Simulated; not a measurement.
Consider AlNi.

Input

```
crystal:
  lattice:
    - [2.300681, -1.39468, 0.0]
    - [2.300681, 1.39468, 0.0]
    - [-1.356451, 0.0, 3.880838]
  atoms:
    - { symbol: Al, position: [0.0, 0.0, 0.0] }
    - { symbol: Ni, position: [0.5, 0.5, 0.5] }
basis:
  ecutwfc: 420
kpoints:
  mp_grid: { grid: [18, 18, 12] }
hamiltonian:
  xc: pbe
scf:
  occupations: { method: gaussian, width: 0.1 }
output:
  forces: true
  stress: true
  eigenvalues: true
  populations: true
  write_density: true
  write_potential: true
  elf: true
  volumetric_format: npy
```

Launched as:

```sh
dft run input.yaml --threads 1 --pin off --max-ram 2560MiB --backend cpu --events-out ev --progress --plain --runs-dir out
```

Below, planes, directions and counts refer to the conventional cell (a = 4.60 Å, b = 2.79 Å, c = 4.11 Å, α = 90.00°, β = 109.27°, γ = 90.00°).

Space group C2/m; a cell that goes back to a database of computed crystals (as listed there, or changed since), not necessarily the ambient phase; computed without spin polarisation.

All numbers below come from an electronic-structure code, DFT PBE, scalar-relativistic, plane waves, PAW.

**What can the converged valence pseudo-density and electron localisation function tell about the bonding?**

Al–Ni (2.48 Å): ρ is about 0.31 e/Å³ halfway; the ELF is about 0.40 at the midpoint.
Al–Al (2.69 Å): ρ at the midpoint is about 0.23 e/Å³; the ELF reaches about 0.55 near the midpoint.
Ni–Ni (2.69 Å): ρ is about 0.26 e/Å³ halfway; the ELF is about 0.30 at the midpoint: no localised pair shows between them.

**Does the calculation make it a metal, or give it a gap?**

It is metallic or semimetallic at this level of theory: no gap opens.

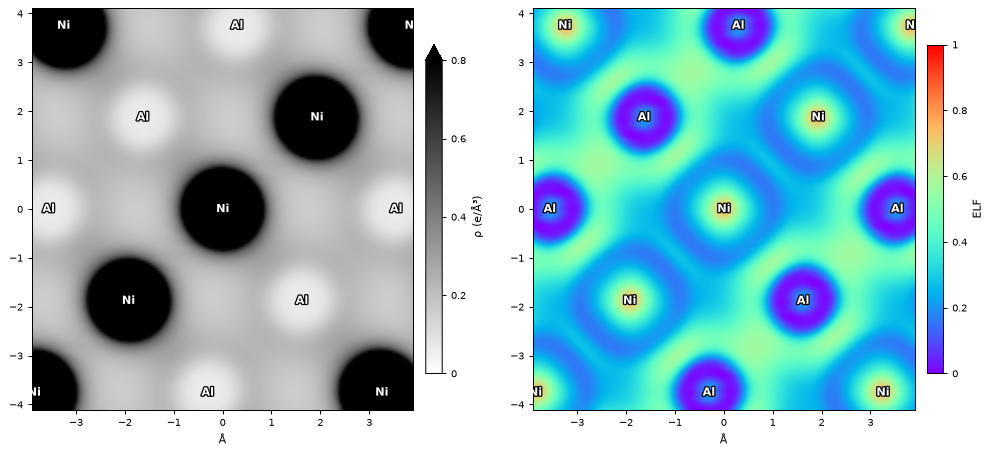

Computed valence pseudo-density and electron localisation function on the (111) plane of the conventional cell, in this order. 

The density is the valence pseudo-density of a PAW calculation; it isn't the true density close to the nuclei.

Cost: the PBE single point behind this (2 atoms in its input) needed 29 s (wall time) on one thread of AMD EPYC 7R43 (Zen 3), with a peak memory of 0.63 GiB. The host was shared, so the time is rough. The program was a development build.
